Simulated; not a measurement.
Consider P.

Input

```
crystal:
  lattice:
    - [1.6486371193, -4.6540010588, 0.0]
    - [1.6486371193, 4.6540010588, 0.0]
    - [0.0, 0.0, 3.501283904]
  atoms:
    - { symbol: P, position: [0.1154065942, 0.8845934058, 0.9535979976] }
    - { symbol: P, position: [0.6154065942, 0.3845934058, 0.5464020024] }
    - { symbol: P, position: [0.8845934058, 0.1154065942, 0.0464020024] }
    - { symbol: P, position: [0.3845934058, 0.6154065942, 0.4535979976] }
basis:
  ecutwfc: 420
kpoints:
  mp_grid: { grid: [14, 14, 12] }
hamiltonian:
  xc: pbesol
  dispersion: d3bj
scf:
  occupations: { method: gaussian, width: 0.1 }
output:
  forces: true
  stress: true
  eigenvalues: true
  write_density: true
  write_potential: true
  elf: true
  volumetric_format: npy
relax:
  adjacent_minimum: "off"
  f_tol: 0.008
  max_steps: 50
  cell: { stress_tol: 0.08, p_target: 10.0 }
```

Run with:

```sh
dft run input.yaml --threads 1 --pin off --max-ram 2560MiB --backend cpu --events-out ev --progress --plain --runs-dir out
```

Below, planes, directions and counts refer to the conventional cell (a = 3.35 Å, b = 9.34 Å, c = 3.47 Å, α = 90.00°, β = 90.00°, γ = 90.00°).

The fields are those of the run's last geometry, not of the input's.

Space group Cmce; computed pressure about 10 GPa in this cell.

The calculation used an electronic-structure code, DFT PBEsol+D3(BJ), scalar-relativistic, plane waves, PAW.

**What can the converged valence pseudo-density and electron localisation function tell about the bonding?**

P–P (2.23 Å): the density is about 0.75 e/Å³ at the midpoint; the ELF peaks at about 0.90 between the atoms.

**Does the calculation give a band gap?**

It has no gap at the Fermi level at this level of theory.

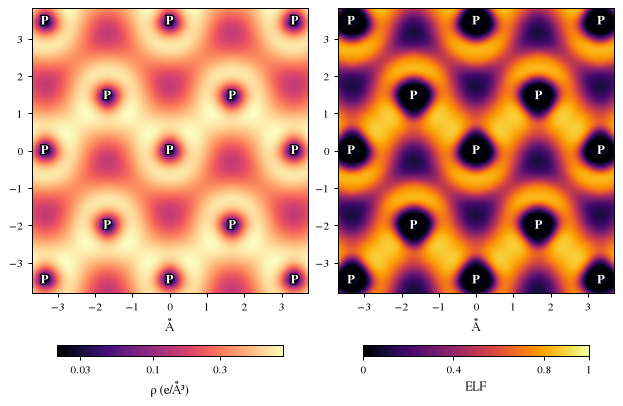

Computed valence pseudo-density and electron localisation function on the (010) plane of the conventional cell, in this order. 

Core electrons are frozen (PAW), and the valence fields are smoothed inside the atomic spheres.

Run time: the run behind this (4 atoms in its input) took 2.7 min of wall time on one thread of Intel Xeon Platinum 8259CL (Skylake/Cascade Lake), with a peak memory of 0.6 GiB. The host was shared, and the program was a development build.
